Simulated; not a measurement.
System: Ti$_{8}$Al$_{24}$N (slab).

```xyz
33
Lattice="7.8665 0.0000 0.0000 0.0000 8.0155 0.0000 0.0000 0.0000 25.0747" Properties=species:S:1:pos:R:3 pbc="T T T"
Al    1.9666    0.0000    8.5001
Al    1.9666    4.0077    8.5001
Al    5.8999    0.0000    8.5001
Al    5.8999    4.0077    8.5001
Al    3.9333    2.0039    8.5001
Al    3.9333    6.0116    8.5001
Al    0.0000    2.0039    8.5001
Al    0.0000    6.0116    8.5001
Ti    3.9333    0.0000   10.3955
Ti    3.9333    4.0077   10.3955
Ti    0.0000    0.0000   10.3955
Ti    0.0000    4.0077   10.3955
Al    5.8999    2.0039   10.6008
Al    5.8999    6.0116   10.6008
Al    1.9666    2.0039   10.6008
Al    1.9666    6.0116   10.6008
Al    3.9333    2.0039   12.4837
Al    3.9333    6.0116   12.4729
Al    0.0000    2.0039   12.4867
Al    0.0000    6.0116   12.5487
Ti    5.9151    8.0038   12.6848
Ti    5.9151    4.0194   12.6848
Ti    1.9515    8.0038   12.6848
Ti    1.9515    4.0194   12.6848
Al    3.9333    0.1346   14.6479
Al    3.9333    3.8732   14.6479
Al    0.0000    0.0509   14.6519
Al    0.0000    3.9568   14.6519
Al    5.8046    2.0039   14.6349
Al    5.8229    6.0116   14.6532
Al    2.0619    2.0039   14.6349
Al    2.0436    6.0116   14.6532
N     3.9333    2.0039   15.3733
```

Relaxed with some atoms held in place (force components of up to 0.3 eV/Å remain on those); computed without spin polarisation.

Computed with DFT PBE, scalar-relativistic, plane waves, PAW.

**What will maps of the valence pseudo-density and electron localisation function show?**

Al–N (2.01 Å): ρ is about 0.54 e/Å³ halfway; the ELF peaks at about 0.80 in the valence shell of N, 0.7 Å from its nucleus, and is about 0.75 at the midpoint.
Ti–Al (2.76 Å): ρ at the midpoint is about 0.22 e/Å³; the ELF is about 0.35 at the midpoint.
Ti–Al (2.76 Å): the density is about 0.22 e/Å³ at the midpoint; the ELF is about 0.35 at the midpoint.
Ti–Al (2.89 Å): ρ at the midpoint is about 0.19 e/Å³; the ELF is about 0.35 at the midpoint.

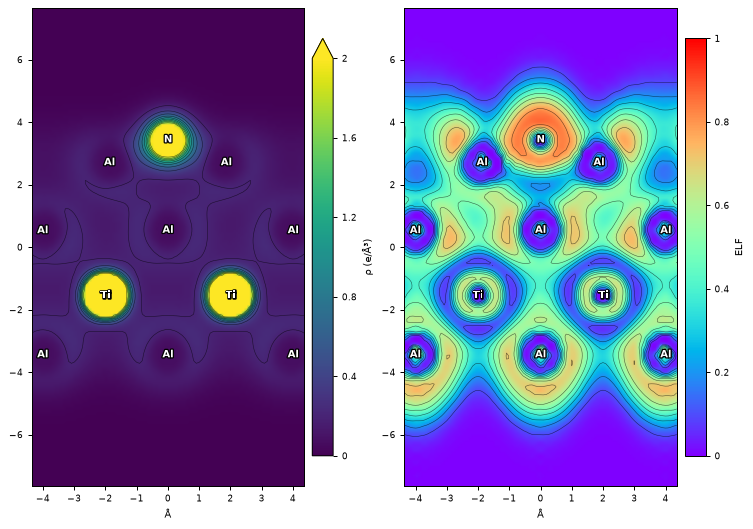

Computed valence pseudo-density and electron localisation function on the (100) plane of the calculation cell, a cut from vacuum to vacuum, in this order. 

Core electrons are frozen (PAW), and the valence fields are smoothed inside the atomic spheres.

Cost: the PBE relaxation behind this (33 atoms in its input) took 2.6 min of wall time on 4 threads of Intel Xeon 6975P-C (Granite Rapids), with a peak memory of 4.2 GiB. Launch command: `dft run input.yaml --threads 4 --pin off --max-ram 10240MiB --backend cpu --events-out ev --progress --plain --runs-dir out`. The host was shared, and the program was a development build.
